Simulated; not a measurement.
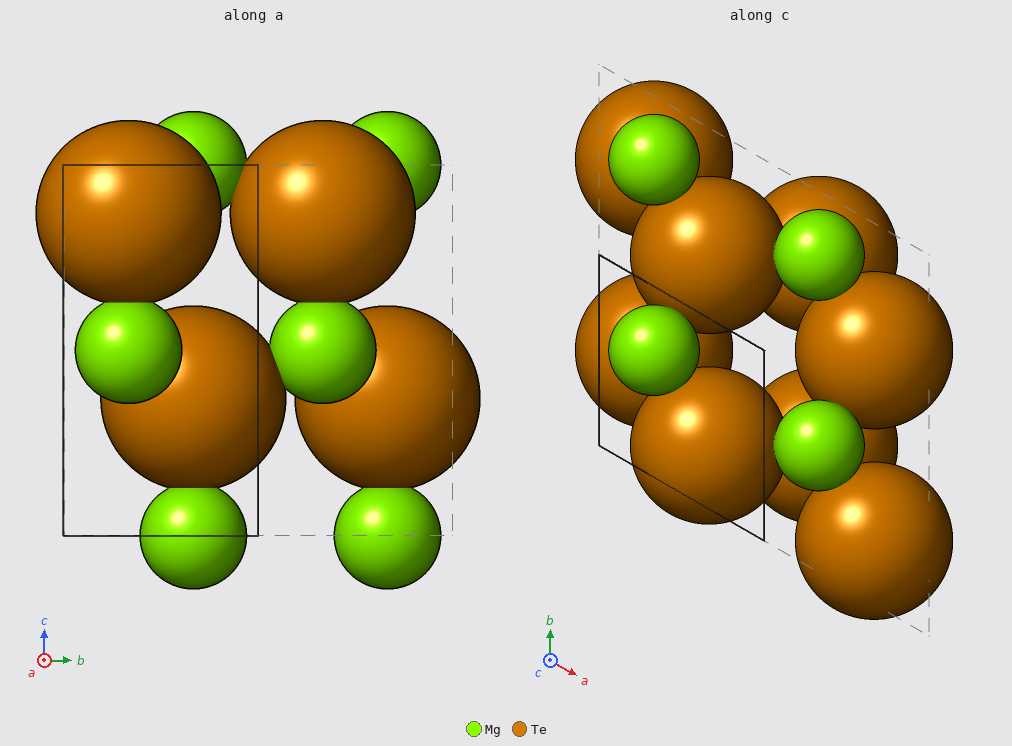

Shown here is a space-filling view of the crystal, taken along the a axis and along the c axis. A 2×2×1 array of cells is drawn; the simulation cell has the solid edges.

The run was set up as follows:
```yaml
crystal:
  lattice:
    - [4.4038019602, 0.0, 0.0]
    - [-2.2019009801, 3.8138043707, 0.0]
    - [0.0, 0.0, 7.284075]
  atoms:
    - { symbol: Mg, position: [0.3333333333, 0.6666666667, 0.0] }
    - { symbol: Mg, position: [0.6666666667, 0.3333333333, 0.5] }
    - { symbol: Te, position: [0.3333333333, 0.6666666667, 0.37] }
    - { symbol: Te, position: [0.6666666667, 0.3333333333, 0.87] }
basis:
  ecutwfc: 420
kpoints:
  mp_grid: { grid: [9, 9, 4] }
hamiltonian:
  xc: lda
scf:
  occupations: { method: gaussian, width: 0.05 }
output:
  forces: true
  stress: true
  eigenvalues: true
```

Computational set-up: DFT LDA, scalar-relativistic, plane waves, PAW, wavefunction cutoff 420 eV, a 9×9×4 sampling of the Brillouin zone, Gaussian smearing of 0.05 eV, no spin polarisation.

Classify it as metallic or gapped, with the value.

A semiconductor at this level, with a gap of 2.62 eV on the k-mesh (the true edges may lie between mesh points, so the gap can be somewhat smaller).

What is the pressure at this volume?

The computed pressure is 2.4 GPa (compressed: it would expand).

The starting point was a structure as deposited in the Crystallography Open Database. The cell was then strained or its atoms displaced on purpose. A calculation with the program used it as input.

The LDA single point behind this (4 atoms in its input) took 19 s of wall time on one thread (processor not recorded). The program was a development build.
